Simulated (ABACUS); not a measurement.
## Geometry relaxation of Re (part 3 of 3)

The same run, continued: Re (P6₃/mmc, 2 atoms in the cell); Kohn-Sham DFT of a periodic cell, PBEsol, PseudoDojo NC SR 0.5 PBE standard, no spin polarisation (ABACUS 3.10.1); cutoff 993.22 eV, 9×9×5 k-mesh, fermi-dirac of 0.05 eV. The structure derives from an entry of the Crystallography Open Database.

Geometry of the input (Å; fractional positions):
```
2.7608  0.0000  0.0000
-1.3804  2.3909  0.0000
0.0000  0.0000  4.4582
Re 0.6667  0.3333  0.7500
Re 0.3333  0.6667  0.2500
```

Output, continued:
```
----------------------------------------------------------
     Energy           Rydberg                 eV
----------------------------------------------------------
 E_KohnSham     -346.6770967981      -4716.7838825521
 E_KS(sigma->0) -346.6763927519      -4716.7743035114
 E_Harris       -346.6769756419      -4716.7822341366
 E_band         -9.7604342924        -132.7975213311
 E_one_elec     -33.7712665539       -459.4816538101
 E_Hartree      37.4112073582        509.0055891308
 E_xc           -68.7613766219       -935.5465243815
 E_Ewald        -281.5542528880      -3830.7421354099
 E_entropy(-TS) -0.0014080925        -0.0191580814
 E_descf        0.0000000000         0.0000000000
 E_exx          0.0000000000         0.0000000000
 E_Fermi        1.7825183776         24.2524067255
----------------------------------------------------------

 charge density convergence is achieved
 final etot is -4716.78388255214 eV
 EFERMI = 24.25240672554 eV

 STATE ENERGY(eV) AND OCCUPATIONS    NSPIN == 1
[... levels at 9 further k points ...]

------------------------------------------------------------------------------------------
 TOTAL-FORCE (eV/Angstrom)
------------------------------------------------------------------------------------------
                       Re1         0.0000000000         0.0000000000         0.0000000000
                       Re2         0.0000000000         0.0000000000         0.0000000000
------------------------------------------------------------------------------------------

----------------------------------------------------------------
 TOTAL-STRESS (KBAR)
----------------------------------------------------------------
         4.8832416139        -0.0000000000        -0.0000000000
         0.0000000000         4.8832416138         0.0000000000
         0.0000000000         0.0000000000        -5.4218918892
----------------------------------------------------------------
 TOTAL-PRESSURE: 1.448197 KBAR

 Largest gradient in force is 0.000000 eV/A.
 Threshold is 0.005000 eV/A.

 Largest gradient in stress is 5.421892 kbar.
 Threshold is 1.000000 kbar.

 Relaxation is not converged yet!
DIRECT COORDINATES
    atom                   x                   y                   z     mag                  vx                  vy                  vz
taud_Re1            0.6666666667        0.3333333333        0.7500000000  0.0000        0.0000000000        0.0000000000        0.0000000000
taud_Re2            0.3333333333        0.6666666667        0.2500000000  0.0000        0.0000000000        0.0000000000        0.0000000000

                          Volume (Bohr^3) = 196.855313
                             Volume (A^3) = 29.170913

 Lattice vectors: (Cartesian coordinate: in unit of a_0)
            +2.758234           +0.000000           +0.000000
            -1.379117           +2.388701           +0.000000
            -0.000000           -0.000000           +4.427491
 Reciprocal vectors: (Cartesian coordinate: in unit of 2 pi/a_0)
            +0.362551           +0.209319           +0.000000
            -0.000000           +0.418638           +0.000000
            -0.000000           -0.000000           +0.225862

 -------------------------------------------
 STEP OF RELAXATION : 5
 -------------------------------------------

[... set-up of the moved cell ...]

 PW ALGORITHM --------------- ION=   5  ELEC=   1--------------------------------
 Notice: Threshold on eigenvalues was too large.
 hsover_error=0.300000 > DRHO=0.000007
 Origin diag ethr = 0.010000
 New diag ethr = 0.000000

 Density error is 0.000008800769
                          Error Threshold = 0.000000022058
----------------------------------------------------------
     Energy           Rydberg                 eV
----------------------------------------------------------
 E_KohnSham     -346.6770887528      -4716.7837730893
 E_Harris       -346.6776687260      -4716.7916640300
 E_Fermi        1.7806107094         24.2264515676
----------------------------------------------------------

 PW ALGORITHM --------------- ION=   5  ELEC=   2--------------------------------

 Density error is 0.000000128736
                          Error Threshold = 0.000000029336
----------------------------------------------------------
     Energy           Rydberg                 eV
----------------------------------------------------------
 E_KohnSham     -346.6770904025      -4716.7837955357
 E_Harris       -346.6765979123      -4716.7770948617
 E_Fermi        1.7805670455         24.2258574895
----------------------------------------------------------

 PW ALGORITHM --------------- ION=   5  ELEC=   3--------------------------------

 Density error is 0.000000008493
                          Error Threshold = 0.000000000429
----------------------------------------------------------
     Energy           Rydberg                 eV
----------------------------------------------------------
 E_KohnSham     -346.6770904352      -4716.7837959794
 E_KS(sigma->0) -346.6763825839      -4716.7741651695
 E_Harris       -346.6769816168      -4716.7823154304
 E_band         -9.8060370161        -133.4179782181
 E_one_elec     -33.8834493881       -461.0079795728
 E_Hartree      37.4430536858        509.4388806464
 E_xc           -68.7591696597       -935.5164971201
 E_Ewald        -281.4761093707      -3829.6789383132
 E_entropy(-TS) -0.0014157024        -0.0192616198
 E_descf        0.0000000000         0.0000000000
 E_exx          0.0000000000         0.0000000000
 E_Fermi        1.7805760537         24.2259800532
----------------------------------------------------------

 charge density convergence is achieved
 final etot is -4716.78379597937 eV
 EFERMI = 24.22598005322 eV

 STATE ENERGY(eV) AND OCCUPATIONS    NSPIN == 1
[... levels at 9 further k points ...]

------------------------------------------------------------------------------------------
 TOTAL-FORCE (eV/Angstrom)
------------------------------------------------------------------------------------------
                       Re1         0.0000000000         0.0000000000         0.0000000000
                       Re2         0.0000000000         0.0000000000         0.0000000000
------------------------------------------------------------------------------------------

----------------------------------------------------------------
 TOTAL-STRESS (KBAR)
----------------------------------------------------------------
        -6.0427476461         0.0000000000         0.0000000000
         0.0000000000        -6.0427476459         0.0000000000
        -0.0000000000         0.0000000000         7.6842527142
----------------------------------------------------------------
 TOTAL-PRESSURE: -1.467081 KBAR

 Largest gradient in force is 0.000000 eV/A.
 Threshold is 0.005000 eV/A.

 Largest gradient in stress is 7.684253 kbar.
 Threshold is 1.000000 kbar.

 Relaxation is not converged yet!
DIRECT COORDINATES
    atom                   x                   y                   z     mag                  vx                  vy                  vz
taud_Re1            0.6666666667        0.3333333333        0.7500000000  0.0000        0.0000000000        0.0000000000        0.0000000000
taud_Re2            0.3333333333        0.6666666667        0.2500000000  0.0000        0.0000000000        0.0000000000        0.0000000000

                          Volume (Bohr^3) = 196.768640
                             Volume (A^3) = 29.158069

 Lattice vectors: (Cartesian coordinate: in unit of a_0)
            +2.755681           -0.000000           +0.000000
            -1.377840           +2.386489           +0.000000
            -0.000000           -0.000000           +4.433747
 Reciprocal vectors: (Cartesian coordinate: in unit of 2 pi/a_0)
            +0.362887           +0.209513           +0.000000
            +0.000000           +0.419026           +0.000000
            -0.000000           -0.000000           +0.225543

 -------------------------------------------
 STEP OF RELAXATION : 6
 -------------------------------------------

[... set-up of the moved cell ...]

 PW ALGORITHM --------------- ION=   6  ELEC=   1--------------------------------
 Notice: Threshold on eigenvalues was too large.
 hsover_error=0.300000 > DRHO=0.000018
 Origin diag ethr = 0.010000
 New diag ethr = 0.000000

 Density error is 0.000022030540
                          Error Threshold = 0.000000058465
----------------------------------------------------------
     Energy           Rydberg                 eV
----------------------------------------------------------
 E_KohnSham     -346.6771010269      -4716.7839400881
 E_Harris       -346.6774739362      -4716.7890137787
 E_Fermi        1.7816375273         24.2404221421
----------------------------------------------------------

[... 2 further cycles ...]
 PW ALGORITHM --------------- ION=   6  ELEC=   4--------------------------------

 Density error is 0.000000000244
                          Error Threshold = 0.000000000071
----------------------------------------------------------
     Energy           Rydberg                 eV
----------------------------------------------------------
 E_KohnSham     -346.6771051627      -4716.7839963576
 E_KS(sigma->0) -346.6763997761      -4716.7743990806
 E_Harris       -346.6770533638      -4716.7832915972
 E_band         -9.7801030357        -133.0651283127
 E_one_elec     -33.8195084404       -460.1380183490
 E_Hartree      37.4248239404        509.1908522363
 E_xc           -68.7604075984       -935.5333401405
 E_Ewald        -281.5206022911      -3830.2842955505
 E_entropy(-TS) -0.0014107732        -0.0191945538
 E_descf        0.0000000000         0.0000000000
 E_exx          0.0000000000         0.0000000000
 E_Fermi        1.7816734714         24.2409111863
----------------------------------------------------------

 charge density convergence is achieved
 final etot is -4716.78399635756 eV
 EFERMI = 24.24091118630 eV

 STATE ENERGY(eV) AND OCCUPATIONS    NSPIN == 1
 1/9 kpoint (Cartesian) = 0.00000 0.00000 0.00000 (2069 pws)
       1     -55.400574       0.004938
       2     -55.269119       0.004938
       3     -17.952379       0.004938
       4     -16.854329       0.004938
       5     -16.854329       0.004938
       6     -16.668429       0.004938
       7     -16.668429       0.004938
       8     -16.637693       0.004938
       9      14.333891       0.004938
      10      17.583708       0.004938
      11      22.679320       0.004938
      12      22.679320       0.004938
      13      22.734742       0.004938
      14      23.545099       0.004938
      15      23.545099       0.004938
      16      24.451745       0.000072
      17      24.451745       0.000072
      18      24.972512       0.000000
      19      27.718466       0.000000

 2/9 kpoint (Cartesian) = -0.04032 0.02328 0.00000 (2077 pws)
       1     -55.388145       0.029630
       2     -55.263673       0.029630
       3     -17.903637       0.029630
       4     -16.965901       0.029630
       5     -16.890251       0.029630
       6     -16.784115       0.029630
       7     -16.684906       0.029630
       8     -16.658825       0.029630
       9      14.841750       0.029630
      10      18.046143       0.029630
      11      21.874988       0.029630
      12      23.142252       0.029630
      13      23.149971       0.029630
      14      23.302513       0.029630
      15      23.462008       0.029630
      16      23.982214       0.029463
      17      24.082838       0.028425
      18      24.346698       0.003187
      19      27.972105       0.000000

 3/9 kpoint (Cartesian) = -0.08064 0.04656 0.00000 (2104 pws)
       1     -55.355544       0.029630
       2     -55.250903       0.029630
       3     -17.769110       0.029630
       4     -17.246704       0.029630
       5     -17.065324       0.029630
       6     -16.976922       0.029630
       7     -16.729827       0.029630
       8     -16.723068       0.029630
       9      16.164417       0.029630
      10      18.916350       0.029630
      11      21.211429       0.029630
      12      21.330720       0.029630
      13      22.552564       0.029630
      14      23.352048       0.029630
      15      23.795249       0.029626
      16      24.463959       0.000338
      17      24.551315       0.000060
      18      25.214478       0.000000
      19      28.396224       0.000000

 4/9 kpoint (Cartesian) = -0.12096 0.06984 0.00000 (2092 pws)
       1     -55.315242       0.029630
       2     -55.239411       0.029630
       3     -17.583951       0.029630
       4     -17.562367       0.029630
       5     -17.367047       0.029630
       6     -17.070349       0.029630
       7     -16.827668       0.029630
       8     -16.784143       0.029630
       9      17.603982       0.029630
      10      18.778469       0.029630
      11      19.853353       0.029630
      12      21.579482       0.029630
      13      22.703825       0.029630
      14      22.888448       0.029630
      15      23.276443       0.029630
      16      26.382832       0.000000
      17      26.412538       0.000000
      18      26.959489       0.000000
      19      28.676498       0.000000

 5/9 kpoint (Cartesian) = -0.16128 0.09312 0.00000 (2092 pws)
       1     -55.284541       0.029630
       2     -55.236194       0.029630
       3     -17.765525       0.029630
       4     -17.555406       0.029630
       5     -17.418346       0.029630
       6     -17.129194       0.029630
       7     -16.940323       0.029630
       8     -16.820681       0.029630
       9      18.213268       0.029630
      10      18.404980       0.029630
      11      19.075244       0.029630
      12      22.341619       0.029630
      13      22.349476       0.029630
      14      22.977504       0.029630
      15      23.649794       0.029629
      16      28.066634       0.000000
      17      28.581234       0.000000
      18      28.791174       0.000000
      19      29.199892       0.000000

 6/9 kpoint (Cartesian) = -0.04032 0.06984 0.00000 (2089 pws)
       1     -55.365611       0.029630
       2     -55.254579       0.029630
       3     -17.811847       0.029630
       4     -17.131824       0.029630
       5     -17.049578       0.029630
       6     -16.893162       0.029630
       7     -16.737152       0.029630
       8     -16.701643       0.029630
       9      15.773274       0.029630
      10      18.814301       0.029630
      11      21.143061       0.029630
      12      21.918269       0.029630
      13      22.742255       0.029630
      14      23.158245       0.029630
      15      23.920581       0.029581
      16      24.127670       0.026842
      17      24.291113       0.007945
      18      24.998698       0.000000
      19      28.178030       0.000000

[... levels at 3 further k points ...]

------------------------------------------------------------------------------------------
 TOTAL-FORCE (eV/Angstrom)
------------------------------------------------------------------------------------------
                       Re1         0.0000000000         0.0000000000         0.0000000000
                       Re2         0.0000000000         0.0000000000         0.0000000000
------------------------------------------------------------------------------------------

----------------------------------------------------------------
 TOTAL-STRESS (KBAR)
----------------------------------------------------------------
         0.0831106674         0.0000000000         0.0000000000
        -0.0000000000         0.0831106674        -0.0000000000
        -0.0000000000         0.0000000000         0.1947126287
----------------------------------------------------------------
 TOTAL-PRESSURE: 0.120311 KBAR

 Largest gradient in force is 0.000000 eV/A.
 Threshold is 0.005000 eV/A.

 Largest gradient in stress is 0.194713 kbar.
 Threshold is 1.000000 kbar.

 Relaxation is converged!

 --------------------------------------------
 !FINAL_ETOT_IS -4716.7839963575561342 eV
 --------------------------------------------
```

Trajectory as extended XYZ (Å, eV, eV/Å), 6 frames, from step=0 to step=5:
```
2
Lattice="2.7608 0.0000 0.0000 -1.3804 2.3909 0.0000 0.0000 0.0000 4.4582" Properties=species:S:1:pos:R:3:forces:R:3 step=0 energy=-4716.78055 pressure_GPa=-3.52
Re    1.3804    0.7970    3.3436    0.0000   0.0000   0.0000
Re    0.0000    1.5939    1.1145    0.0000   0.0000   0.0000
2
Lattice="2.7249 0.0000 0.0000 -1.3624 2.3598 0.0000 -0.0000 0.0000 4.3578" Properties=species:S:1:pos:R:3:forces:R:3 step=1 energy=-4716.72448 pressure_GPa=16.96
Re    1.3624    0.7866    3.2684    0.0000   0.0000   0.0000
Re    0.0000    1.5732    1.0895    0.0000   0.0000   0.0000
2
Lattice="2.7539 0.0000 0.0000 -1.3769 2.3849 0.0000 -0.0000 -0.0000 4.4389" Properties=species:S:1:pos:R:3:forces:R:3 step=2 energy=-4716.78388 pressure_GPa=0.05
Re    1.3769    0.7950    3.3292    0.0000   0.0000   0.0000
Re    0.0000    1.5900    1.1097    0.0000   0.0000   0.0000
2
Lattice="2.7537 0.0000 0.0000 -1.3769 2.3848 0.0000 -0.0000 -0.0000 4.4385" Properties=species:S:1:pos:R:3:forces:R:3 step=3 energy=-4716.78388 pressure_GPa=0.14
Re    1.3769    0.7949    3.3289    0.0000   0.0000   0.0000
Re    0.0000    1.5899    1.1096    0.0000   0.0000   0.0000
2
Lattice="2.7582 0.0000 0.0000 -1.3791 2.3887 0.0000 -0.0000 -0.0000 4.4275" Properties=species:S:1:pos:R:3:forces:R:3 step=4 energy=-4716.78380 pressure_GPa=-0.15
Re    1.3791    0.7962    3.3206    0.0000   0.0000   0.0000
Re    0.0000    1.5925    1.1069    0.0000   0.0000   0.0000
2
Lattice="2.7557 -0.0000 0.0000 -1.3778 2.3865 0.0000 -0.0000 -0.0000 4.4337" Properties=species:S:1:pos:R:3:forces:R:3 step=5 energy=-4716.78400 pressure_GPa=0.01
Re    1.3778    0.7955    3.3253    0.0000   0.0000   0.0000
Re    0.0000    1.5910    1.1084    0.0000   0.0000   0.0000
```

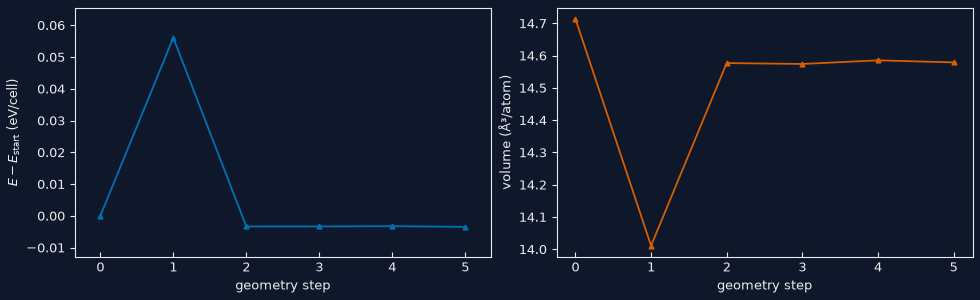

*Progress of the relaxation, step by step (steps are counted from 0).*

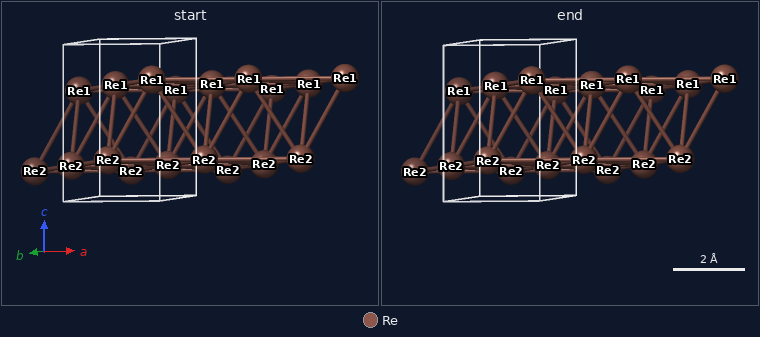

*Before (left) and after (right) the relaxation, at one scale (ball-and-stick view of the cell of the calculation, repeated 3 × 3 × 1, seen at an oblique angle).*

The atoms keep their places relative to the cell (all moves are under 0.005 Å). The volume changes by −0.9 %, with a = b 2.761 → 2.756 Å (−0.2 %), c 4.458 → 4.434 Å (−0.5 %). Among the contacts that change: Re1–Re2 2.740 → 2.729 Å, Re1–Re1 2.761 → 2.756 Å. The space group stays P6_3/mmc (No. 194). The energy falls by 3.4 meV per cell of the calculation in 5 geometry steps. All forces vanish by symmetry, so only the cell relaxes. Pressure: −3.52 GPa at the start and 0.01 GPa at the end. (Atoms are counted from 1 in the order of the input.)

Key numbers:

| quantity | value |
| --- | --- |
| outcome | converged |
| space group (tolerance 0.01 Å) | P6₃/mmc (194) |
| electrons treated | 30 |
| free energy | −4716.7840 eV |
| Fermi energy | 24.241 eV |
| gap on the k-point mesh | none (metallic) |
| pressure | 0.01 GPa |
| final volume | 29.16 Å³ |
| largest force (length of the vector) at the end | under 0.001 eV/Å |
| final cell | a = 2.756 Å, b = 2.756 Å, c = 4.434 Å, α = 90.00°, β = 90.00°, γ = 120.00° |
| hardware | 4 threads of AMD EPYC (Zen 5), 16 GiB of memory available, shared host |

Spin–orbit coupling is left out, which matters for Re.
